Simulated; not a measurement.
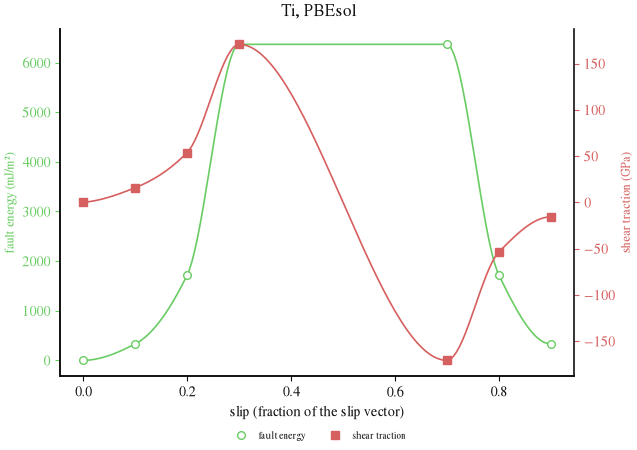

The figure shows the fault energy and shear traction against slip for Ti, space group P6/mmm (No. 191).

Structure:
```yaml
crystal:
  lattice:
    - [2.25765, -3.91036, 0.00000]
    - [0.00000, 0.00000, -2.79879]
    - [13.54587, 7.82071, 0.00000]
  atoms:
    - { symbol: Ti, position: [0.50000, 0.00000, 0.12500] }
    - { symbol: Ti, position: [0.00000, 0.00000, 0.37500] }
    - { symbol: Ti, position: [0.50000, 0.00000, 0.62500] }
    - { symbol: Ti, position: [0.00000, 0.00000, 0.87500] }
    - { symbol: Ti, position: [0.50000, 0.50000, 0.95833] }
    - { symbol: Ti, position: [0.00000, 0.50000, 0.20833] }
    - { symbol: Ti, position: [0.50000, 0.50000, 0.45833] }
    - { symbol: Ti, position: [0.00000, 0.50000, 0.70833] }
    - { symbol: Ti, position: [0.00000, 0.50000, 0.04167] }
    - { symbol: Ti, position: [0.50000, 0.50000, 0.29167] }
    - { symbol: Ti, position: [0.00000, 0.50000, 0.54167] }
    - { symbol: Ti, position: [0.50000, 0.50000, 0.79167] }
```

Method: rigid slide of a crystal across a plane by tilting cell vector c, one fault a cell, unrelaxed, by plane-wave density functional theory with PAW datasets, free energies less that of the undisturbed cell; scalar-relativistic. Level: PBEsol, no spin polarisation.

| setting | value |
| --- | --- |
| wave cutoff | 420 eV |
| k mesh | 10×17×3 |
| occupations | Gaussian |
| smearing width | 0.15 eV |
| k shift | (0, 0, 0) (mesh steps) |
| start | relaxed |
| height of the cut | 0 (fraction of cell vector c) |
| slip vector | (1, 0) (multiples of cell vectors a and b) |

The points at slip 0.7, 0.8 and 0.9 follow from computed ones by symmetry.

**How high is the barrier to slip, and is there a metastable fault?**

The highest fault energy among the points, a lower bound to the barrier to rigid slip along this vector, is 6370 mJ/m² at slip 0.3; no local minimum, hence no metastable fault, shows among the points.

**Read off the course of the shear traction.**

It goes from 0 GPa at slip 0.0 to −16 GPa at 0.9, not monotonically, with a high of 171 GPa at 0.3 and a low of −171 GPa at 0.7.

Caveats: atoms far too close at some points of the scan.

The computed values:

```tsv
slip (fraction of the slip vector)	fault energy (mJ/m²)	shear traction (GPa)
0.0	0.0	0
0.1	330.4	16
0.2	1718.9	54
0.3	6367.0	171
0.7	6367.0	-171
0.8	1718.9	-54
0.9	330.4	-16
```

Time and hardware: 4 of the runs behind this (PBEsol single point; inputs of 12 atoms) needed 69 to 79 s of wall time each, on 2 threads of Arm Neoverse V1. Launch command: `dft run input.yaml --threads 2 --pin off --max-ram 5120MiB --backend cpu --events-out ev --progress --plain --runs-dir out`. The hosts were shared with other jobs. The program was a development build.
